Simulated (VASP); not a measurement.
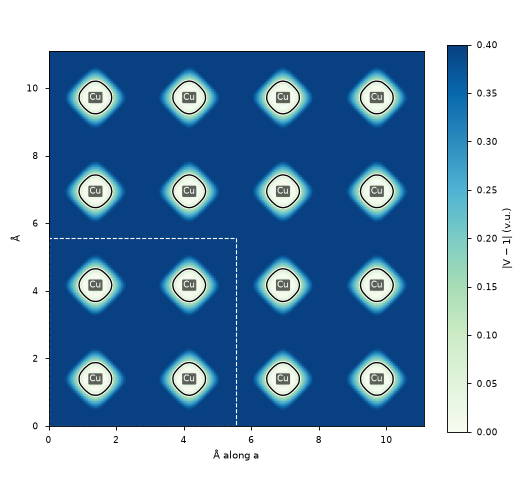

Bond-valence mismatch |V − 1| for Cu+ in Cu2S (Fm-3m, No. 225) on the section y = 0.750 (parallel to a and c; the dashed line is one cell); the black line is the 0.1 v.u. contour, and values above the scale's top are cut off.

At each point the valence sum V of a Cu+ ion is computed from the anions within 5 Å (s = exp((R0 − d)/b), R0 fitted to published crystal structures with b = 0.37 Å; R0: Cu+–S 1.861 Å). The other Cu+ ions are ignored. This is an empirical screen for pathways, not an energy calculation.

Origin of the cell: a cell listed in the Materials Project, as set up for an electronic-structure calculation.

```
Cu S
1.0
     5.55296    0.00000    0.00000
     0.00000    5.55296    0.00000
     0.00000    0.00000    5.55296
Cu S
8 4
Direct
  0.25000 0.75000 0.75000
  0.25000 0.25000 0.75000
  0.25000 0.25000 0.25000
  0.25000 0.75000 0.25000
  0.75000 0.75000 0.25000
  0.75000 0.25000 0.25000
  0.75000 0.25000 0.75000
  0.75000 0.75000 0.75000
  0.00000 0.00000 0.00000
  0.00000 0.50000 0.50000
  0.50000 0.00000 0.50000
  0.50000 0.50000 0.00000
```

Q: In the whole crystal, how are the regions below 0.1 v.u. connected (counting the regions that come within 0.6 Å of a Cu site)?

A: The regions form a three-dimensional network.

Q: At which mismatch do paths open?

A: Already below about 0.06 v.u. the regions form a three-dimensional network. These are grid estimates, good to about 0.1 v.u.

Q: What is the valence sum at the Cu sites themselves?

A: 0.93 v.u., against the formal 1.

Time and hardware: the PBE single point behind this (3 atoms in its input) took 20 s (wall time) on one MPI rank of Intel Xeon Platinum 8559C (Emerald Rapids). Launch command: `mpirun -np 1 vasp_std > vasp.out`. The host was shared, so the time is rough.
